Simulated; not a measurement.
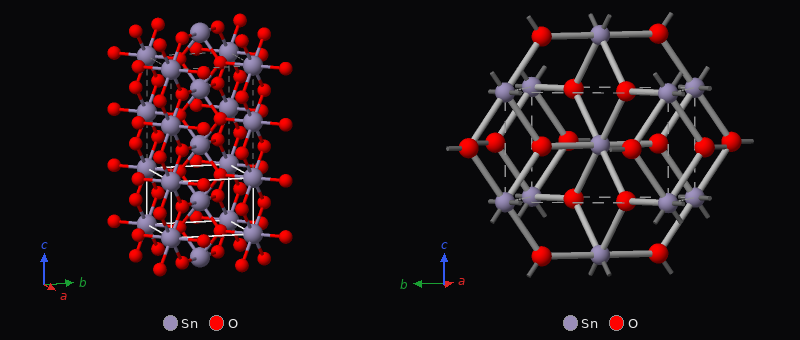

Left: the structure. Right: its underlying net. Nodes are coloured by element. Short stubs are edges that leave the cut-out.

System SnO₂ (space group P4_2/mnm, No. 136); source of the atomic positions: coordinates from a relaxation at fixed volume with DFT PBE, scalar-relativistic, plane waves, PAW.

Bonds are taken as O–Sn below 2.4 Å. The graph is simplified in the usual way: terminal and isolated atoms are pruned, two-connected atoms become edges.

The result is a binodal (3,6)-connected, three-periodic net: O is a 3-connected node; Sn is a 6-connected node, in the ratio 2:1. It is the rtl net, known from rutile. It is a single net, without interpenetration.

```json
{"node": "O", "links": "3", "point symbol": "4·6²", "coordination sequence": "3 14 19 62"}
{"node": "Sn", "links": "6", "point symbol": "4²·6¹⁰·8³", "coordination sequence": "6 10 38 34"}
```

The PBE fixed-volume relaxation behind this (6 atoms in its input) took 60 s of wall time on one thread of Intel Xeon Platinum 8259CL (Skylake/Cascade Lake). The host was shared with other jobs. The program was a development build.
